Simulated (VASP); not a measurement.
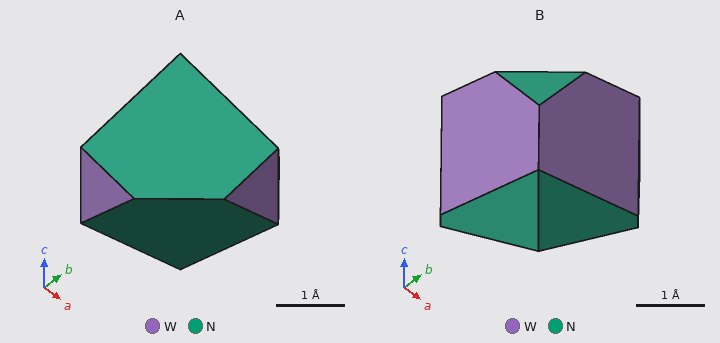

Computed Voronoi cells of the 2 sites of this structure, drawn to one scale and in one orientation; each face has the colour of the neighbour behind it.

WN2, space group P-6m2 (No. 187), a = 2.916 Å, b = 2.916 Å, c = 3.901 Å, α = 90.00°, β = 90.00°, γ = 120.00°

| site | Wyckoff | x | y | z |
| --- | --- | --- | --- | --- |
| W | 1f | 0.6667 | 0.3333 | 0.5000 |
| N | 2g | 0.0000 | 0.0000 | 0.1818 |

Source: a cell listed in the Materials Project, as set up for an electronic-structure calculation.

> Which cell belongs to which site?

A is W (12 faces above 1 % of the solid angle, 9.4 Å³, mostly facing N); B is N (11 faces above 1 % of the solid angle, 9.7 Å³, facing N 55 %, W 45 %).

Cost: the PBE single point behind this (3 atoms in its input) took 37 s of wall time on one MPI rank of Intel Xeon Platinum 8375C (Ice Lake). Launch command: `mpirun -np 1 vasp_std > vasp.out`. The host was shared with other jobs.
